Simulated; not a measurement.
**Two runs on Al₂O₃**

System: Al₂O₃ (5 atoms in the cell).
Method of the first run: DFT LDA, scalar-relativistic, plane waves, PAW, no spin polarisation.

The structure derives from a Materials Project entry. Text and figures count atoms from 1; the logs count them from 0 in places.

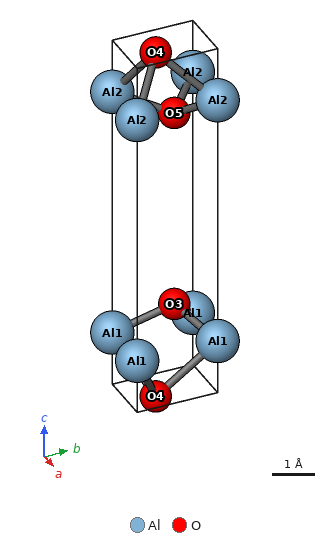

Fig. 1: The input geometry (ball-and-stick view of the cell of the calculation, seen slightly off an axis; atoms are numbered from 1 in the order of the input). Near neighbours in the crystal (not all of them lie inside the picture): Al has 6 O at 1.65 to 2.00 Å; O has 3 Al at 1.65 Å; O has 6 Al at 2.00 Å.

**Input file, the first run**
```yaml
crystal:
  lattice:
    - [2.6535789524, 0.0, 0.0]
    - [-1.3267894762, 2.2980667837, 0.0]
    - [0.0, 0.0, 8.5898141032]
  atoms:
    - { symbol: Al, position: [0.0, 0.0, 0.14999233] }
    - { symbol: Al, position: [0.0, 0.0, 0.85000767] }
    - { symbol: O, position: [0.3333333333, 0.6666666667, 0.22231692] }
    - { symbol: O, position: [0.6666666667, 0.3333333333, 0.0] }
    - { symbol: O, position: [0.3333333333, 0.6666666667, 0.77768308] }
basis:
  ecutwfc: 420
kpoints:
  mp_grid: { grid: [9, 9, 4] }
hamiltonian:
  xc: lda
scf:
  occupations: { method: gaussian, width: 0.05 }
output:
  forces: true
  stress: true
  eigenvalues: true
```

Launched with:
```bash
dft run input.yaml --threads 1 --pin off --max-ram 1228MiB --backend cpu --events-out ev --progress --plain --runs-dir out
```

Hardware: 1 thread of an x86-64 CPU, shared host.

**Output, shortened to warnings, some set-up lines, iterations and results (the first run)**
```
Basis set: ecut = 420 eV, 1031 PW (Γ)
Symmetry: 12 space group operations
k-points: 36 of 324 (time reversal used)
Initial density: superposition of atomic densities (neutral atoms: chi_scale 0, normalization atom), corrected by the library's trained network
[...]
SCF iter   1: F=—  HF=-2697.161091 eV  |F-HF|=—  |Δ(HF+E_count)|=         —  Δρ=1.64e-2  dr2=1.34e-1  ethr=1.77e-3  ⟨swp⟩=8.6  Hψ=4455  notcnv=0
SCF iter   2: F=—  HF=-2697.120585 eV  |F-HF|=—  |Δ(HF+E_count)|=   4.05e-2  Δρ=6.39e-3  dr2=1.07e-2  ethr=5.58e-4  ⟨swp⟩=2.9  Hψ=1554  notcnv=0  defer=36
SCF iter   3: F=—  HF=-2697.116889 eV  |F-HF|=—  |Δ(HF+E_count)|=   3.70e-3  Δρ=1.88e-3  dr2=8.02e-4  ethr=4.45e-5  ⟨swp⟩=2.4  Hψ=1250  notcnv=0
SCF iter   4: F=—  HF=-2697.116675 eV  |F-HF|=—  |Δ(HF+E_count)|=   2.14e-4  Δρ=9.30e-4  dr2=3.38e-4  ethr=3.34e-6  ⟨swp⟩=2.9  Hψ=1151  notcnv=0
SCF iter   5: F=—  HF=-2697.116579 eV  |F-HF|=—  |Δ(HF+E_count)|=   9.61e-5  Δρ=9.92e-5  dr2=2.29e-6  ethr=1.41e-6  ⟨swp⟩=2.9  Hψ=1044  notcnv=0
SCF iter   6: F=—  HF=-2697.116579 eV  |F-HF|=—  |Δ(HF+E_count)|=   2.41e-7  Δρ=3.63e-5  dr2=2.70e-7  ethr=9.53e-9  ⟨swp⟩=3.1  Hψ=1228  notcnv=0
SCF iter   7: F=-2697.116579 eV  HF=-2697.116579 eV  |F-HF|=7.64e-9  |Δ(HF+E_count)|=   2.13e-8  Δρ=7.33e-6  dr2=1.18e-8  ethr=4.17e-10  ⟨swp⟩=7.7  Hψ=3124  notcnv=0
SCF 1 converged in 7 iterations: F = -2697.116579 eV  dr2 = 1.18e-8
SCF converged after 7 iterations
Free energy (F): -2697.116579 eV
Harris-Foulkes:  -2697.116579 eV  (|F-HF|=7.64e-9)
Internal energy: -2697.116579 eV  (E = F + TS)
E sigma→0 (E₀):  -2697.116579 eV
Fermi energy:    7.209727 eV
--- Per-component energies (eV) ---
  E_band       = -71.389183
  E_kinetic    = 609.294441
  E_local      = -2593.927792  (includes V_loc(G=0)·N_el)
  E_nonlocal   = 175.716962
  E_hartree    = 1107.638893
  E_xc         = -306.956796
  E_vxc        = -351.862146  (∫ρ·V_xc dr)
  E_paw        = -1335.114139  (= ΣΔE_a)
  E_vpaw       = -125.899606  (= ΣTr[D̂ρ^β])
  E_aug_tail   = 0.007998  (compensation charges beyond the density's cutoff)
  E_ewald      = -354.178344
  E_core_change = 0.402198  (= ΣΔE_core)
  E_smearing   = -0.000000  (= −TS)
  E_closure    = 0.000000  (closes the sum)
  Σ components = -2697.116579   (vs F -2697.116579, Δ=0.00e0)
--- Forces (eV/Å), atoms counted from 1 ---
  atom   1  Al     0.00000000    -0.00000000    -1.20261739
  atom   2  Al     0.00000000    -0.00000000     1.20261739
  atom   3  O      0.00000000     0.00000000     3.44306847
  atom   4  O     -0.00000000    -0.00000000    -0.00000000
  atom   5  O      0.00000000     0.00000000    -3.44306847
  max |Σ_I F_I| component: 4.26e-16 eV/Å
--- Stress (GPa, compression-positive) ---
       54.896170       0.000000      -0.000000
        0.000000      54.896170       0.000000
       -0.000000       0.000000      30.638230
  P = ⅓ Tr σ = 46.8102 GPa (468.102 kbar)
```

The second run used a changed input.

**The two runs side by side**

```csv
quantity,the first run,the second run
outcome,converged,converged
free energy per atom (eV),−539.4233,−539.5163
gap on the mesh (eV),6.92,6.81
pressure (GPa),46.81,29.83
volume per atom (Å³),10.48,11.39
largest force (eV/Å),3.443,2.379
SCF iterations,7,7
irreducible k-points,36,36
plane waves at Γ,1031,1141
wall time (shared host),2.5 s,2.3 s
```

What was changed in the input?

The change (lines with − go, lines with + come):
```diff
-    - [0.0, 0.0, 8.5898141032]
+    - [0.0, 0.0, 9.33675446]
```

With the same functional and potentials, the second run lies 93.0 meV per atom lower. The gap on the mesh goes from 6.92 to 6.81 eV. The pressure goes from 46.81 to 29.83 GPa. The largest force goes from 3.443 to 2.379 eV/Å. The volume per atom goes from 10.48 to 11.39 Å³. The number of SCF iterations is the same. The plane waves at Γ go from 1031 to 1141.

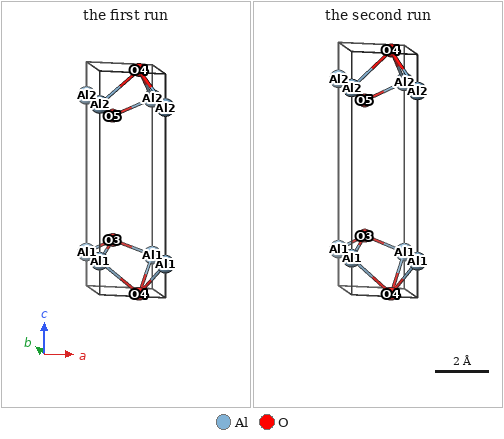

Fig. 2: The two input geometries at one scale (ball-and-stick view of the cell of the calculation, seen slightly off an axis). The atoms keep their places relative to the cell (all moves are under 0.005 Å). The volume changes by +8.7 %, with a = b stay at 2.654 Å, c 8.590 → 9.337 Å (+8.7 %). Among the contacts that change: Al1–O4 2.002 → 2.076 Å, Al1–O3 1.653 → 1.674 Å.

**Output, shortened to warnings, some set-up lines, iterations and results (the second run)**
```
Basis set: ecut = 420 eV, 1141 PW (Γ)
Symmetry: 12 space group operations
k-points: 36 of 324 (time reversal used)
Initial density: superposition of atomic densities (neutral atoms: chi_scale 0, normalization atom), corrected by the library's trained network
[...]
SCF iter   1: F=—  HF=-2697.620259 eV  |F-HF|=—  |Δ(HF+E_count)|=         —  Δρ=1.56e-2  dr2=1.23e-1  ethr=1.77e-3  ⟨swp⟩=8.5  Hψ=4493  notcnv=0
SCF iter   2: F=—  HF=-2697.584302 eV  |F-HF|=—  |Δ(HF+E_count)|=   3.60e-2  Δρ=6.33e-3  dr2=1.04e-2  ethr=5.14e-4  ⟨swp⟩=3.5  Hψ=1646  notcnv=0  defer=36
SCF iter   3: F=—  HF=-2697.581271 eV  |F-HF|=—  |Δ(HF+E_count)|=   3.03e-3  Δρ=1.74e-3  dr2=7.86e-4  ethr=4.35e-5  ⟨swp⟩=2.9  Hψ=1172  notcnv=0
SCF iter   4: F=—  HF=-2697.581746 eV  |F-HF|=—  |Δ(HF+E_count)|=   4.75e-4  Δρ=9.09e-4  dr2=3.76e-4  ethr=3.27e-6  ⟨swp⟩=3.3  Hψ=1358  notcnv=0
SCF iter   5: F=—  HF=-2697.581679 eV  |F-HF|=—  |Δ(HF+E_count)|=   6.64e-5  Δρ=1.18e-4  dr2=7.55e-6  ethr=1.57e-6  ⟨swp⟩=2.4  Hψ=1022  notcnv=0
SCF iter   6: F=—  HF=-2697.581680 eV  |F-HF|=—  |Δ(HF+E_count)|=   9.02e-7  Δρ=4.31e-5  dr2=5.37e-7  ethr=3.15e-8  ⟨swp⟩=3.0  Hψ=1119  notcnv=0
SCF iter   7: F=-2697.581681 eV  HF=-2697.581681 eV  |F-HF|=4.66e-8  |Δ(HF+E_count)|=   9.22e-7  Δρ=1.42e-5  dr2=6.00e-8  ethr=4.17e-10  ⟨swp⟩=9.2  Hψ=3475  notcnv=0
SCF 1 converged in 7 iterations: F = -2697.581681 eV  dr2 = 6.00e-8
SCF converged after 7 iterations
Free energy (F): -2697.581681 eV
Harris-Foulkes:  -2697.581681 eV  (|F-HF|=4.66e-8)
Internal energy: -2697.581681 eV  (E = F + TS)
E sigma→0 (E₀):  -2697.581681 eV
Fermi energy:    6.146061 eV
--- Per-component energies (eV) ---
  E_band       = -88.437929
  E_kinetic    = 601.832007
  E_local      = -2811.134939  (includes V_loc(G=0)·N_el)
  E_nonlocal   = 174.112977
  E_hartree    = 1210.336368
  E_xc         = -305.164988
  E_vxc        = -349.648433  (∫ρ·V_xc dr)
  E_paw        = -1333.568083  (= ΣΔE_a)
  E_vpaw       = -124.286142  (= ΣTr[D̂ρ^β])
  E_aug_tail   = 0.007895  (compensation charges beyond the density's cutoff)
  E_ewald      = -234.405115
  E_core_change = 0.402198  (= ΣΔE_core)
  E_smearing   = -0.000000  (= −TS)
  E_closure    = -0.000000  (closes the sum)
  Σ components = -2697.581681   (vs F -2697.581681, Δ=0.00e0)
--- Forces (eV/Å), atoms counted from 1 ---
  atom   1  Al    -0.00000000    -0.00000000    -2.37893190
  atom   2  Al    -0.00000000    -0.00000000     2.37893190
  atom   3  O     -0.00000000     0.00000000     1.90323279
  atom   4  O     -0.00000000    -0.00000000     0.00000000
  atom   5  O     -0.00000000     0.00000000    -1.90323279
  max |Σ_I F_I| component: 2.22e-16 eV/Å
--- Stress (GPa, compression-positive) ---
       43.030388       0.000000       0.000000
        0.000000      43.030388       0.000000
        0.000000       0.000000       3.438033
  P = ⅓ Tr σ = 29.8329 GPa (298.329 kbar)
```

For the first run: The cell is under a pressure of 47 GPa at this level, so it is not at its equilibrium volume.
